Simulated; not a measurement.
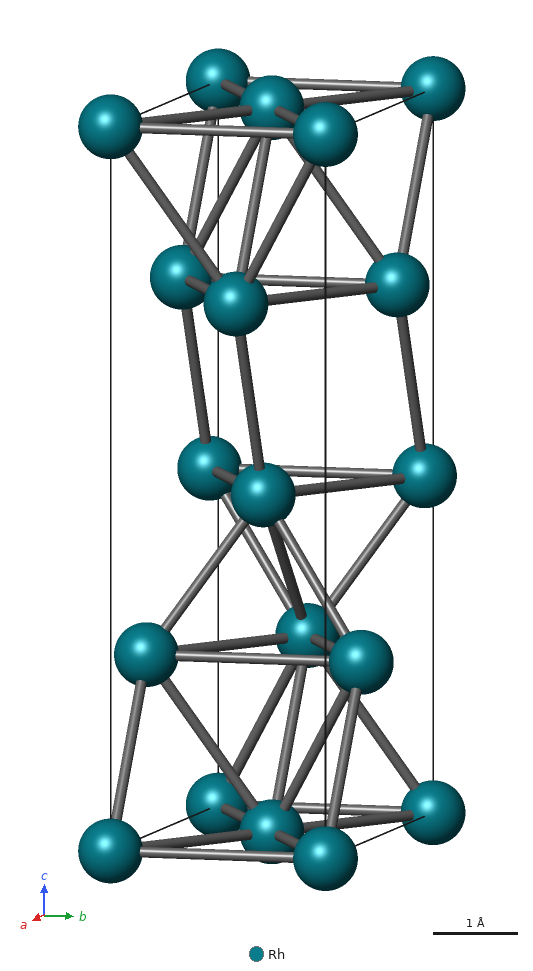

We look at a ball-and-stick model of the crystal slightly off an axis. The conventional unit cell is outlined; an atom on or near a face, edge or corner is repeated at each equivalent position.

Size of the cell: a = 4.634 Å, b = 2.675 Å, c = 8.727 Å, α = 90.00°, β = 90.00°, γ = 90.00°.

How many atoms does the box hold, once sharing is allowed for?

Answer. 8 (rhodium), counting shared atoms by their share.

Identify the Bravais lattice.

Answer. Base-centred monoclinic.

Which space group does it belong to?

Answer. Cm (No. 8), with Rh on 2a, Rh on 2a, Rh on 2a and Rh on 2a.

What is the topology of the bonding, in broad terms?

Answer. The bonds build a three-dimensional framework.

It goes back to a structure listed in the Materials Project. The cell was then strained or its atoms displaced on purpose. It was run through an electronic-structure code as a DFT input.

At this level of theory the cell isn't at rest (compressed, at 8 GPa and force components up to 4.4 eV/Å), so its distances can differ from those at equilibrium, the more so the softer the solid.

Cost: the PBEsol single point behind this (4 atoms in its input) took 3.7 min on one thread of Intel Xeon at 2.5 GHz (Skylake/Cascade Lake), with a peak memory of 1.5 GiB. The host was shared, so the time is rough. The program was a development build.
